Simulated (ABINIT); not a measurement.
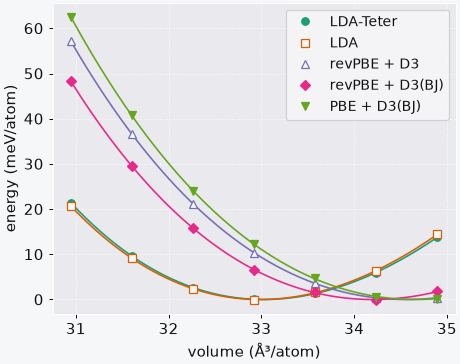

The picture above shows the energy against volume, with one curve for each functional, for CdTe (space group F-43m).

How it was computed, with ABINIT 10.8.3: plane-wave DFT, no spin polarisation; energies at scaled volumes of the given cell, shape and fractions fixed, counted from the fit's minimum, third-order Birch-Murnaghan fit. All runs: no spin polarisation.

| setting | value |
| --- | --- |
| k mesh | 7×7×7 |
| occupations | Fermi–Dirac |
| smearing width | 0.05 eV |
| wave cutoff | 462.6 eV |

Settings that differ: LDA-Teter: potentials JTH-PAW-LDA-v2.0; LDA: potentials JTH-PAW-LDA-v2.0; revPBE + D3: potentials JTH-PAW-PBE-v2.0; revPBE + D3(BJ): potentials JTH-PAW-PBE-v2.0; PBE + D3(BJ): potentials JTH-PAW-PBE-v2.0.

Give the values behind the plot as a table.

LDA-Teter:
| volume (Å³/atom) | energy (meV/atom) |
| --- | --- |
| 30.95 | 21.40 |
| 31.61 | 9.65 |
| 32.26 | 2.61 |
| 32.92 | 0.00 |
| 33.58 | 1.41 |
| 34.24 | 5.95 |
| 34.90 | 13.81 |

LDA:
| volume (Å³/atom) | energy (meV/atom) |
| --- | --- |
| 30.95 | 20.66 |
| 31.61 | 9.15 |
| 32.26 | 2.35 |
| 32.92 | −0.02 |
| 33.58 | 1.60 |
| 34.24 | 6.36 |
| 34.90 | 14.42 |

revPBE + D3:
| volume (Å³/atom) | energy (meV/atom) |
| --- | --- |
| 30.95 | 57.14 |
| 31.61 | 36.65 |
| 32.26 | 21.15 |
| 32.92 | 10.30 |
| 33.58 | 3.65 |
| 34.24 | 0.30 |
| 34.90 | 0.41 |

revPBE + D3(BJ):
| volume (Å³/atom) | energy (meV/atom) |
| --- | --- |
| 30.95 | 48.28 |
| 31.61 | 29.55 |
| 32.26 | 15.75 |
| 32.92 | 6.58 |
| 33.58 | 1.60 |
| 34.24 | −0.06 |
| 34.90 | 1.77 |

PBE + D3(BJ):
| volume (Å³/atom) | energy (meV/atom) |
| --- | --- |
| 30.95 | 62.50 |
| 31.61 | 40.72 |
| 32.26 | 24.04 |
| 32.92 | 12.17 |
| 33.58 | 4.66 |
| 34.24 | 0.62 |
| 34.90 | 0.20 |

Caveats: pressures at fixed basis lie under the slope of the energies; the cutoff is too low for a sound stress, which is left out.

Wall time of the runs with 2 atoms in the input: revPBE+D3(BJ) equation of state, 95 s; LDA-Teter equation of state, 98 s; LDA equation of state, 1.7 min; revPBE+D3 equation of state, 1.9 min; PBE+D3(BJ) equation of state, 3 min. They ran on one thread of various Arm Neoverse processors. Launch command: `abinit run.abi > log 2>&1`. The times give a sense of scale, and aren't a controlled comparison. The hosts were shared with other jobs.
